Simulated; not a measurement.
# Energy of AlNi along a shift of atoms along one path

System: AlNi (2 atoms in the cell).
Method: DFT r2SCAN, scalar-relativistic, plane waves, PAW, no spin polarisation.

The 6 runs differ only in the geometry, by a shift of atoms along one path in a fixed cell. The shift s is measured from run 4: Ni2 moves along the Cartesian direction (1.00, 0.00, 0.00). The structure derives from a Materials Project entry.

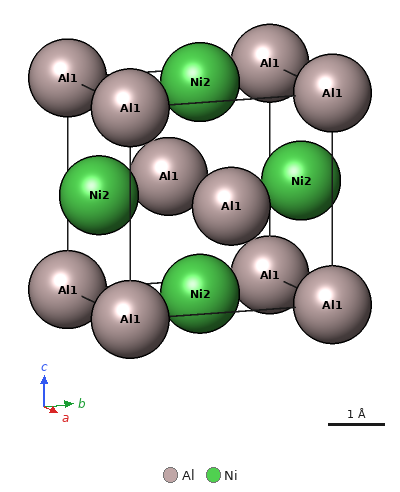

Figure 1. The structure of run 4 (spheres-only view of the cell 2 times as large as that of the calculation, set on its symmetry axes, seen slightly off an axis; atoms are numbered from 1 in the order of the input).

### Input of run 4
```yaml
crystal:
  lattice:
    - [1.938694, -1.95319015, 0.0]
    - [1.938694, 1.95319015, 0.0]
    - [0.0, 0.0, 3.0994300413]
  atoms:
    - { symbol: Al, position: [0.0, 0.0, 0.0] }
    - { symbol: Ni, position: [0.5161190987, 0.5161190987, 0.5] }
basis:
  ecutwfc: 500
kpoints:
  mp_grid: { grid: [18, 18, 16] }
hamiltonian:
  xc: r2scan
scf:
  occupations: { method: gaussian, width: 0.15 }
output:
  forces: true
  stress: true
  eigenvalues: true
```

Command:
```bash
dft run input.yaml --threads 1 --pin off --max-ram 2560MiB --backend cpu --events-out ev --progress --plain --runs-dir out
```

Run 5 differs from it as follows:
```diff
-    - { symbol: Ni, position: [0.5161190987, 0.5161190987, 0.5] }
+    - { symbol: Ni, position: [0.5193429185, 0.5193429185, 0.5] }
```

### Results, with one run withheld

```csv
run,shift s of Ni2 (Å),"free energy per atom, from the lowest run given (meV)",pressure (GPa),force along the path (eV/Å)
1,−0.1625,14.65,1.30,0.628
2,−0.1125,2.92,0.82,0.312
3,−0.0375,0.00,0.70,−0.155
4,0.0000,5.11,0.91,−0.390
5,0.0125,?,?,?
6,0.0250,10.97,1.15,−0.548
```

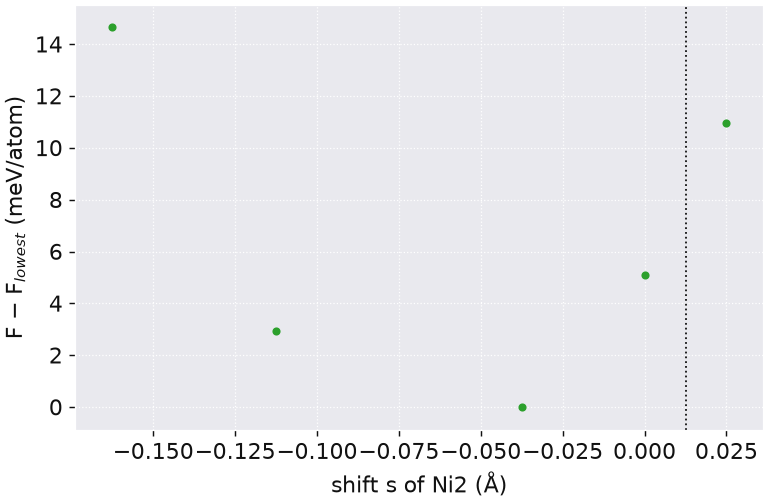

Figure 2. Free energy per atom of the runs given; the dotted line marks run 5.

Fit the runs given and predict run 5.

A cubic polynomial in the coordinate, fitted to the 5 runs given, misses them by at most 0.01 meV per atom. With x = s + 0.0575, it reads F = −0.94314 + 15.664 x + 1561.5 x² − 18.404 x³ (meV per atom). At run 5 it gives 7.80 meV per atom, and the run itself gives 7.79. The slope of the fit gives a force −dF/ds of −0.468 eV/Å along the path (summed over the atoms that move), and the printed forces give −0.469 eV/Å. The fit has its minimum at s = −0.0625 Å.

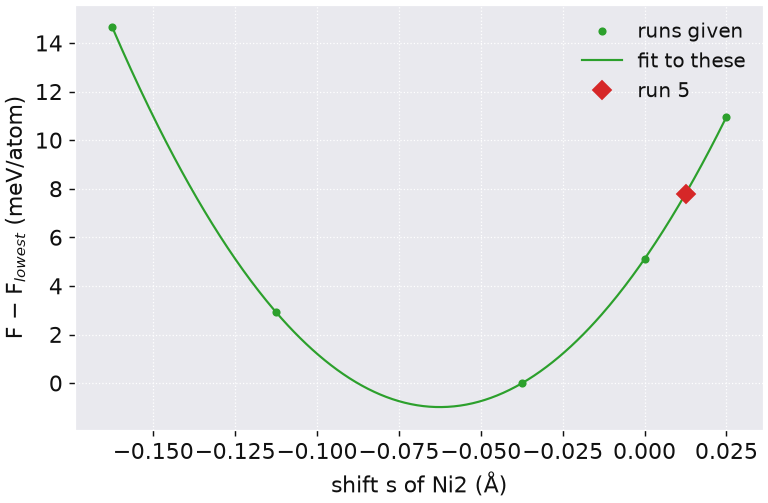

Figure 3. The fit and the withheld run.

### Output, shortened to warnings, some set-up lines, iterations and results (run 5)
```
Basis set: ecut = 500 eV, 587 PW (Γ), exchange–correlation on 96×96×96 points (64 copies of the dense FFT grid, shifted against one another)
Symmetry: 4 space group operations
k-points: 819 of 5184 (time reversal used)
Initial density: superposition of atomic densities (neutral atoms: chi_scale 0, normalization atom), corrected by the library's trained network
[...]
SCF iter   1: F=—  HF=-6386.943206 eV  |F-HF|=—  |Δ(HF+E_count)|=         —  Δρ=2.67e-2  dr2=1.30e-1  dr2_τ=5.90e-2  ethr=1.77e-3  ⟨swp⟩=4.7  Hψ=55995  notcnv=0
SCF iter   2: F=—  HF=-6387.006651 eV  |F-HF|=—  |Δ(HF+E_count)|=   6.34e-2  Δρ=2.00e-2  dr2=4.70e-2  dr2_τ=7.87e-4  ethr=6.19e-4  ⟨swp⟩=3.0  Hψ=30342  notcnv=0  defer=231
SCF iter   3: F=—  HF=-6386.995948 eV  |F-HF|=—  |Δ(HF+E_count)|=   1.07e-2  Δρ=5.50e-3  dr2=5.74e-3  dr2_τ=2.00e-5  ethr=2.24e-4  ⟨swp⟩=2.1  Hψ=20008  notcnv=0  defer=231
SCF iter   4: F=—  HF=-6386.995014 eV  |F-HF|=—  |Δ(HF+E_count)|=   9.35e-4  Δρ=1.14e-3  dr2=1.31e-4  dr2_τ=4.13e-6  ethr=2.73e-5  ⟨swp⟩=1.2  Hψ=12871  notcnv=0  defer=231
SCF iter   5: F=—  HF=-6386.995064 eV  |F-HF|=—  |Δ(HF+E_count)|=   5.07e-5  Δρ=1.19e-3  dr2=2.11e-4  dr2_τ=9.54e-7  ethr=6.23e-7  ⟨swp⟩=2.1  Hψ=19173  notcnv=0  defer=231
SCF iter   6: F=—  HF=-6386.995054 eV  |F-HF|=—  |Δ(HF+E_count)|=   1.01e-5  Δρ=1.68e-4  dr2=3.17e-6  dr2_τ=5.79e-8  ethr=6.23e-7  ⟨swp⟩=2.0  Hψ=15725  notcnv=0  defer=231
SCF iter   7: F=—  HF=-6386.995047 eV  |F-HF|=—  |Δ(HF+E_count)|=   6.82e-6  Δρ=7.75e-5  dr2=7.10e-7  dr2_τ=1.32e-8  ethr=1.51e-8  ⟨swp⟩=1.7  Hψ=13561  notcnv=0  defer=231
SCF iter   8: F=-6386.995047 eV  HF=-6386.995047 eV  |F-HF|=1.44e-8  |Δ(HF+E_count)|=   2.50e-8  Δρ=1.60e-5  dr2=2.98e-8  dr2_τ=6.94e-10  ethr=4.76e-10  ⟨swp⟩=5.1  Hψ=51872  …
SCF 1 converged in 8 iterations: F = -6386.995047 eV  dr2 = 2.98e-8
SCF converged after 8 iterations
Free energy (F): -6386.995047 eV
Harris-Foulkes:  -6386.995047 eV  (|F-HF|=1.44e-8)
Internal energy: -6386.984845 eV  (E = F + TS)
E sigma→0 (E₀):  -6386.989946 eV
Entropy (-TS):   -0.010202 eV (-5.101 meV/atom)
Fermi energy:    14.173086 eV
--- Per-component energies (eV) ---
  E_band       = -355.952705
  E_kinetic    = 311.630834
  E_local      = -4445.136659  (includes V_loc(G=0)·N_el)
  E_nonlocal   = 651.929923
  E_hartree    = 1918.417167
  E_xc         = -117.408577
  E_vxc        = -151.410252  (∫ρ·V_xc dr)
  E_paw        = -2120.665114  (= ΣΔE_a)
  E_vpaw       = -570.223480  (= ΣTr[D̂ρ^β])
  E_aug_tail   = 0.000226  (compensation charges beyond the density's cutoff)
  E_vtau       = 10.436038  (kinetic-family band-sum trace: ∫τ·v_τ [+ j·A + Jᵃ·Aᵃ] dr)
  E_ewald      = -2585.392469
  E_core_change = -0.360177  (= ΣΔE_core)
  E_smearing   = -0.010202  (= −TS)
  E_closure    = -0.000000  (closes the sum)
  Σ components = -6386.995047   (vs F -6386.995047, Δ=0.00e0)
--- Forces (eV/Å), atoms counted from 1 ---
  atom   1  Al     0.46892788    -0.00000000     0.00000000
  atom   2  Ni    -0.46893301     0.00000000     0.00000000
  max |Σ_I F_I| component: 5.13e-6 eV/Å
--- Stress (GPa, compression-positive) ---
        4.324746      -0.000000       0.000000
       -0.000000       2.004318       0.000000
        0.000000       0.000000      -3.269276
  P = ⅓ Tr σ = 1.0199 GPa (10.199 kbar)
```

Notes: The run has no spin polarisation, so a magnetic state may lie lower.

Timing: 6 timed runs behind this (r2SCAN single point; inputs of 2 atoms) took 2.7 to 2.9 min of wall time each (median 2.8 min), on one thread of Intel Xeon at 2.5 GHz (Skylake/Cascade Lake). The hosts were shared, so the times are rough. The program was a development build.
